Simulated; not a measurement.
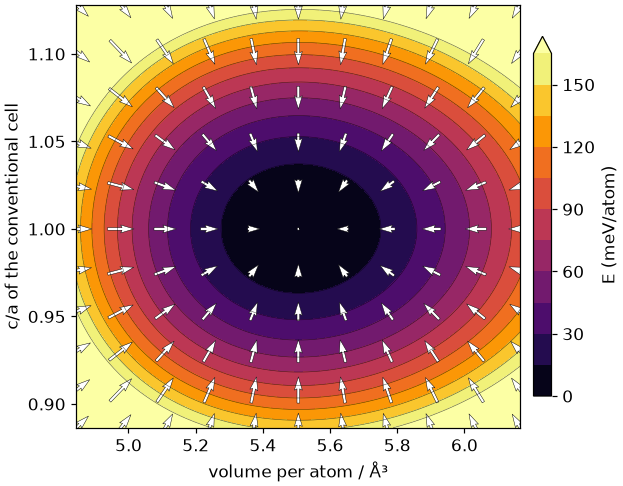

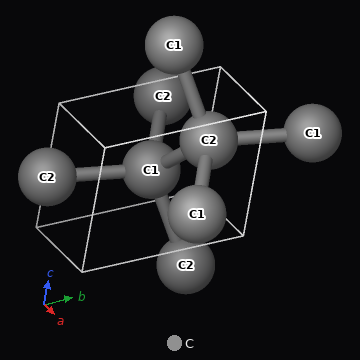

Energy landscape of C (Fd-3m, No. 227; 2 atoms in the cell). The energy is mapped over volume and the cell's shape. Coordinates scanned: (1) volume per atom; (2) c/a of the conventional cell. Nothing is relaxed (symmetry fixes all fractional coordinates). The grid has 11 × 11 points. Points are written as (first, second). Energies are in meV/atom, from the lowest grid point. Level of theory: DFT LDA, scalar-relativistic, plane waves, PAW. Settings: cutoff 520 eV, k-mesh 12×12×12, gaussian smearing 0.05 eV, no spin polarisation.

The picture shows filled contours, arrows along the force (downhill), their lengths compressed, one colour for all values above the top of the scale. Between grid points the surface is interpolated. The second picture is the structure at the lowest point

### Where are the wells?

The lowest grid point is at (5.506 Å³, 1.000). No other kind of well shows on this grid. The highest grid point, (4.845 Å³, 1.128), lies 313 meV/atom above the lowest. Round the minimum the two coordinates are nearly uncoupled. The gap on the k-mesh is 4.2 eV at the lowest point and runs from 1.2 to 4.5 eV over the map.

The input of one point:

```yaml
crystal:
  lattice:
    - [0.0, 1.7657701066, 1.7657701066]
    - [1.7657701066, 0.0, 1.7657701066]
    - [1.7657701066, 1.7657701066, 0.0]
  atoms:
    - { symbol: C, position: [0.5, 0.5, 0.5] }
    - { symbol: C, position: [0.75, 0.75, 0.75] }
basis:
  ecutwfc: 520.0
kpoints:
  mp_grid: { grid: [12, 12, 12] }
hamiltonian:
  xc: lda
  pseudopotentials: { kind: paw, paw: { folder: soft_1 } }
scf:
  occupations: { method: gaussian, width: 0.05 }
output:
  forces: true
  stress: true
  eigenvalues: true
```

Each point was launched as `dft run input.yaml --threads 1 --pin off --max-ram 2048MiB --backend cpu --events-out ev --progress --plain --runs-dir out`. Time for the 121 points that were run: 2.5 min on 1 thread of Arm Neoverse V2, on a shared host.
